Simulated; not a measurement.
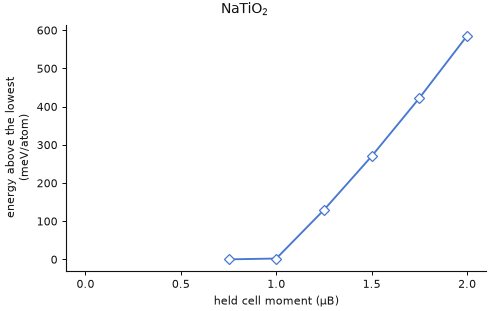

The plot gives the computed energy above the lowest against held cell moment for NaTiO₂, space group R-3m (No. 166).

Starting cell:
```yaml
crystal:
  lattice:
    - [1.50659, 0.86983, 5.39905]
    - [-1.50659, 0.86983, 5.39905]
    - [0.00000, -1.73966, 5.39905]
  atoms:
    - { symbol: Na, position: [0.00000, 0.00000, 0.00000] }
    - { symbol: Ti, position: [0.50000, 0.50000, 0.50000] }
    - { symbol: O, position: [0.76380, 0.76380, 0.76380] }
    - { symbol: O, position: [0.23620, 0.23620, 0.23620] }
```

How it was computed, with an electronic-structure code: fixed-spin-moment curve at fixed atoms: the total collinear moment of the cell is held, energies count from the lowest point of the curve; plane-wave DFT of a periodic cell. Level: PBE, collinear spin.

| setting | value |
| --- | --- |
| cell charge | 0 e |
| exact exchange fraction | 0 |
| potentials | PAW default |
| wave cutoff | 420 eV |
| k mesh | 18x18x18 |
| occupation rule | Gaussian |
| occupation width | 0.1 eV |

The points at held cell moment 0.00 μB, 0.25 μB and 0.50 μB are left out of the plot. What values does the calculation give there?

```json
{"held cell moment (μB)": "0.00", "energy above the lowest (meV/atom)": "1"}
{"held cell moment (μB)": "0.25", "energy above the lowest (meV/atom)": "1"}
{"held cell moment (μB)": "0.50", "energy above the lowest (meV/atom)": "0"}
```

Caveats: one run started without moments.

Run times: 9 timed runs behind this (PBE single point; inputs of 4 atoms) needed 25 to 60 s of wall time each (median 50 s), on one thread of Arm Neoverse V2. Launch command: `dft run input.yaml --threads 1 --pin off --max-ram 2560MiB --backend cpu --events-out ev --progress --plain --runs-dir out`. The hosts were shared, so the times are rough. The program was a development build.
